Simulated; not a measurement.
```cif
data_structure
_symmetry_space_group_name_H-M 'P 1'
_symmetry_Int_Tables_number 1
_cell_length_a 3.9054
_cell_length_b 6.9085
_cell_length_c 6.4506
_cell_angle_alpha 90.000
_cell_angle_beta 90.000
_cell_angle_gamma 90.000
_cell_volume 174.04
loop_
_atom_site_label
_atom_site_type_symbol
_atom_site_fract_x
_atom_site_fract_y
_atom_site_fract_z
_atom_site_occupancy
Si1 Si 0.50000 0.16592 0.87516 1
Si2 Si 0.00000 0.66592 0.87516 1
Si3 Si 0.00000 0.33408 0.37516 1
Si4 Si 0.50000 0.83408 0.37516 1
Ge1 Ge 0.50000 0.16559 0.49983 1
Ge2 Ge 0.00000 0.66559 0.49983 1
Ge3 Ge 0.00000 0.33441 0.99983 1
Ge4 Ge 0.50000 0.83441 0.99983 1
```

Space group Cmc2₁; a structure from a database of computed crystals, not necessarily the ambient phase; started from the database structure prototype, which need not be the ambient phase; changed on purpose from its base cell (uniaxial y strain +2.1%).

Computed with an electronic-structure code, DFT, r2SCAN, plane waves, PAW.

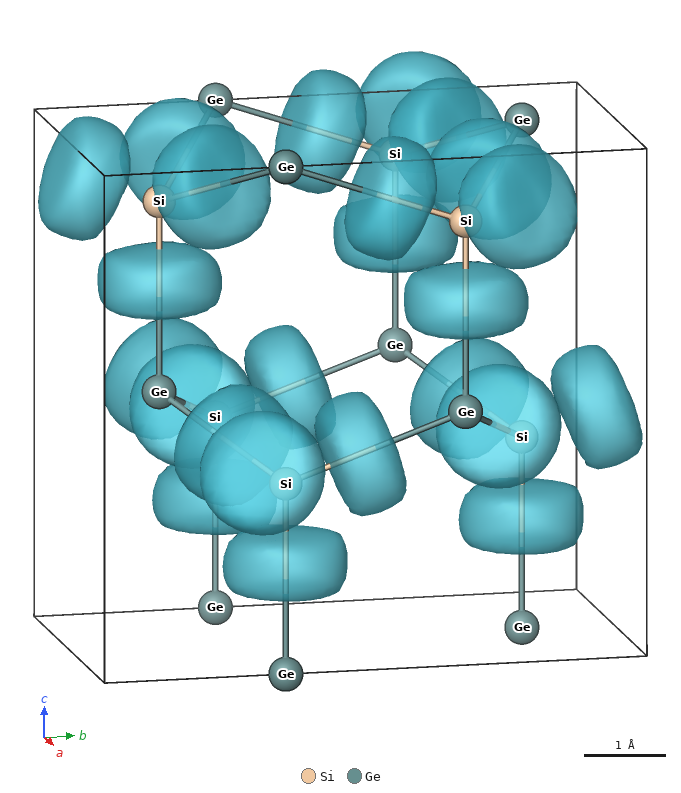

SiGe. Isosurface of the electron localisation function at 0.7 (cyan), seen slightly off an axis. Only the valence region is drawn (cores and ρ < 0.01 e/Å³ removed). Sticks mark near contacts.

In a PAW calculation such maps are meaningful between the atoms, not at the nuclei.

Question: Where are the electrons localised?

Answer: At this value the surface marks out 16 regions between bonded Ge–Si atoms (shared pairs), counted in one cell of 8 atoms. Regions shared between cells count once. Along the contacts the grid gives the following. Si–Ge (2.41 Å): the ELF peaks at about 0.95 between the atoms: a shared electron pair.

Question: Metal or insulator at this level of theory?

Answer: It is gapped, with a Kohn–Sham gap of 0.48 eV on the k-point mesh, an upper bound to the gap of this method.

Timing: the r2SCAN single point behind this (4 atoms in its input) needed 33 s (wall time) on 4 threads of Intel Xeon at 2.5 GHz (Skylake/Cascade Lake), with a peak memory of 0.7 GiB. The command was `dft run input.yaml --threads 4 --pin off --max-ram 4608MiB --backend cpu --events-out ev --progress --plain --runs-dir out`. The host was shared, so the time is rough. The program was a development build.
